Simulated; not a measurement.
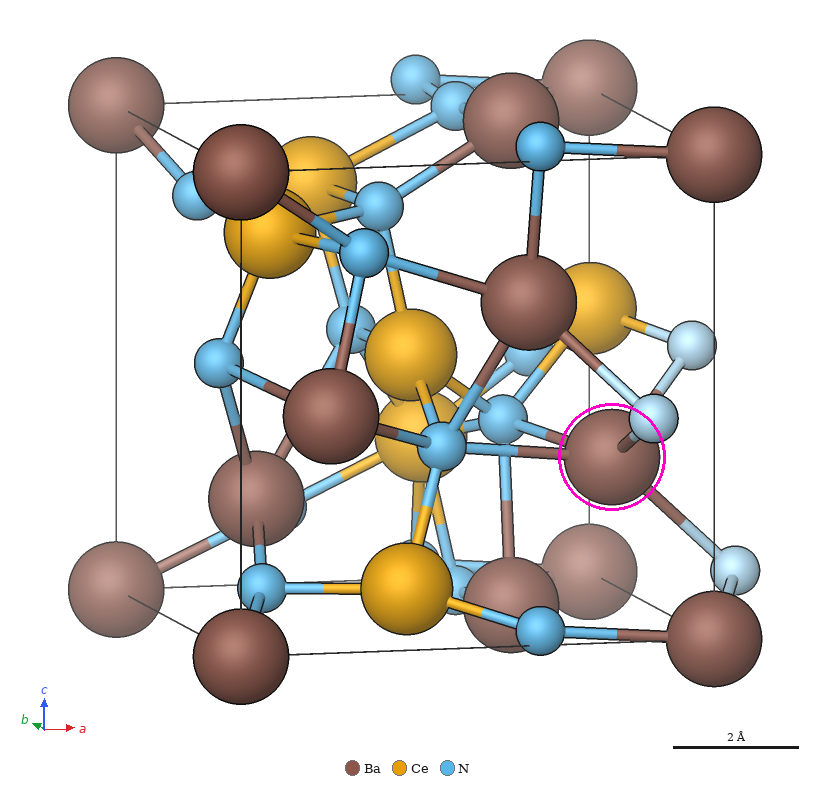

The crystal in a ball-and-stick representation, seen slightly off an axis. One simulation cell is framed, with atoms on its boundary repeated. The neighbours of the ringed atom that lie outside the box are added in fainter colours.

The composition is BaCeN₂.

Q: Is the solid modelled here crystalline?

A: No. The atoms show no order inside the cell (space group P1); it is a periodic model of a disordered solid.

Q: Name the atom inside the ring and give its neighbours.

A: It is a barium atom, bonded to five N at about 2.7 to 2.9 Å.

Starting structure: a structure based on an entry of the Materials Project. It was relaxed with the program, DFT PBE, scalar-relativistic, plane waves, PAW under a constraint or pressure on the cell, so some stress remains.

Run time: the PBE cell relaxation behind this (24 atoms in its input) took 81 s (wall time) on 8 threads of Arm Neoverse N1, with a peak memory of 0.71 GiB. The host was shared, and the program was a development build.
